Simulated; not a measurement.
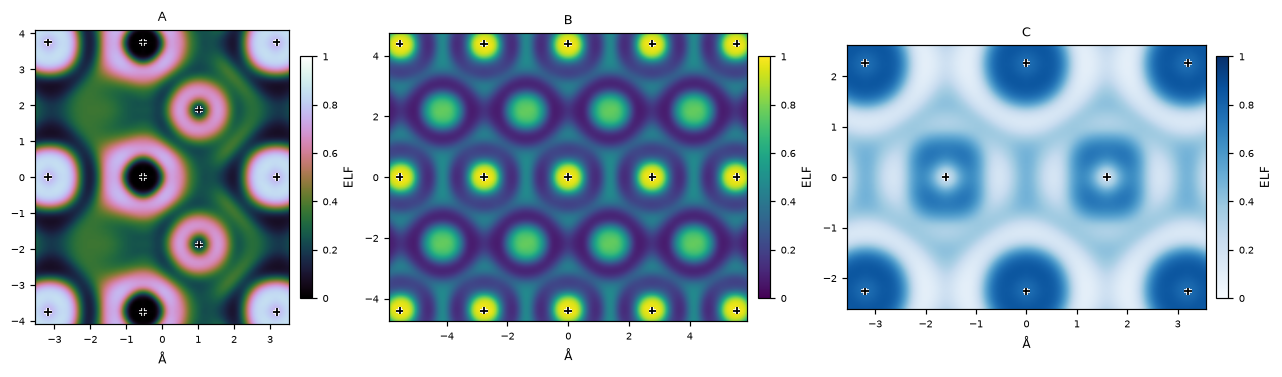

The ELF of 3 systems, each on a plane through atoms (crosses mark nuclei in the plane).

These are results of DFT PBEsol, scalar-relativistic, plane waves, PAW, not measurements.

System 1: HfPRu, the (100) plane of the conventional cell. Space group P-62m; a cell that goes back to a database of computed crystals (as listed there, or changed since), not necessarily the ambient phase; computed without spin polarisation.

System 2: Sc$_{2}$Co, the (11̄0) plane of the conventional cell. Space group I4/mcm; computed without spin polarisation.

```cif
data_structure
_symmetry_space_group_name_H-M 'P 1'
_symmetry_Int_Tables_number 1
_cell_length_a 6.2136
_cell_length_b 6.2136
_cell_length_c 5.5494
_cell_angle_alpha 90.000
_cell_angle_beta 90.000
_cell_angle_gamma 90.000
_cell_volume 214.26
loop_
_atom_site_label
_atom_site_type_symbol
_atom_site_fract_x
_atom_site_fract_y
_atom_site_fract_z
_atom_site_occupancy
Sc1 Sc 0.17817 0.67817 0.00000 1
Sc2 Sc 0.67817 0.17817 0.50000 1
Sc3 Sc 0.32183 0.17817 0.00000 1
Sc4 Sc 0.82183 0.67817 0.50000 1
Sc5 Sc 0.82183 0.32183 0.00000 1
Sc6 Sc 0.32183 0.82183 0.50000 1
Sc7 Sc 0.17817 0.32183 0.50000 1
Sc8 Sc 0.67817 0.82183 0.00000 1
Co1 Co 0.00000 0.00000 0.25000 1
Co2 Co 0.50000 0.50000 0.75000 1
Co3 Co 0.00000 0.00000 0.75000 1
Co4 Co 0.50000 0.50000 0.25000 1
```

System 3: HfOs, the (11̄0) plane of the conventional cell. Space group Pm-3m; changed on purpose from its base cell (volume × 0.98, shape and atoms relaxed); computed pressure about 5 GPa in this cell; computed without spin polarisation.

```
CELL_PARAMETERS angstrom
3.20235 0.00000 0.00000
0.00000 3.20235 0.00000
0.00000 0.00000 3.20235
ATOMIC_POSITIONS crystal
Hf 0.00000 0.00000 0.00000
Os 0.50000 0.50000 0.50000
```

Which map belongs to which system?

Panel A is system 1, HfPRu: the plane holds Hf, P and Ru. P–Ru (2.44 Å): the ELF peaks at about 0.75 in the valence shell of P, 0.8 Å from its nucleus, and is about 0.35 at the midpoint. Panel B is system 2, Sc$_{2}$Co: the plane holds Co. Co–Co (2.77 Å): the ELF is about 0.45 at the midpoint. Panel C is system 3, HfOs: the plane holds Hf and Os. Hf–Os (2.77 Å): the ELF is about 0.30 at the midpoint.

Wall-clock times: PBEsol single point (2 runs, 2 to 6 atoms), 6.4 s to 1.9 min each on one thread; PBEsol cell relaxation (9 atoms), 2.8 min on 2 threads. They ran on Arm Neoverse V1 or Arm Neoverse V2. Launch command of the longest: `dft run input.yaml --threads 2 --pin off --max-ram 5120MiB --backend cpu --events-out ev --progress --plain --runs-dir out`. The times give a sense of scale, and aren't a controlled comparison. The hosts were shared, so the times are rough. The program was a development build.
